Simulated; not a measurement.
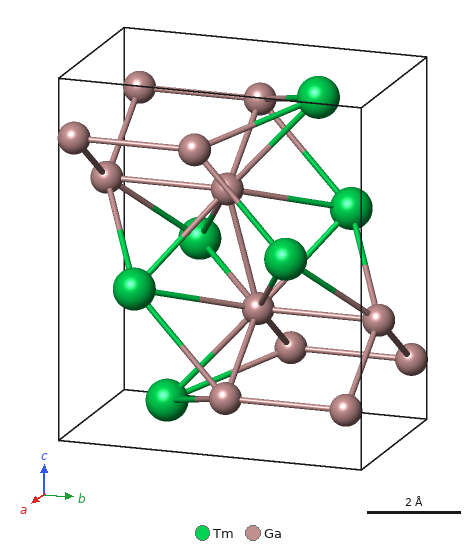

Ball-and-stick representation of a periodic structure, projected slightly off an axis. The frame is the conventional unit cell; atoms at its boundary are shown with their periodic copies.

Cell: a = 4.24 Å, b = 6.94 Å, c = 8.14 Å, α = 90.00°, β = 90.00°, γ = 90.00°.

> What is the formula unit?

TmGa₂. The cell holds 4 Tm, 8 Ga, counting shared atoms by their share.

> What lattice type does the structure have?

Body-centred orthorhombic.

> Which of the 230 space groups is it?

Imma (No. 74), with Tm on 4e and Ga on 8h.

> Describe the environment of the Ga atoms.

Each Ga has five Tm and four Ga (about 3.1 Å to Tm, 2.6 to 2.8 Å to Ga).

> How far does the bonding extend?

The bonds build a three-dimensional framework.

Where the cell comes from: a structure as deposited in the Crystallography Open Database, scaled to 102.7 % of the listed volume. No relaxation was applied. It went into a calculation with the program.

Time and hardware: the run behind this (6 atoms in its input) needed 8 min (wall time) on 2 threads (processor not recorded). The program was a development build.
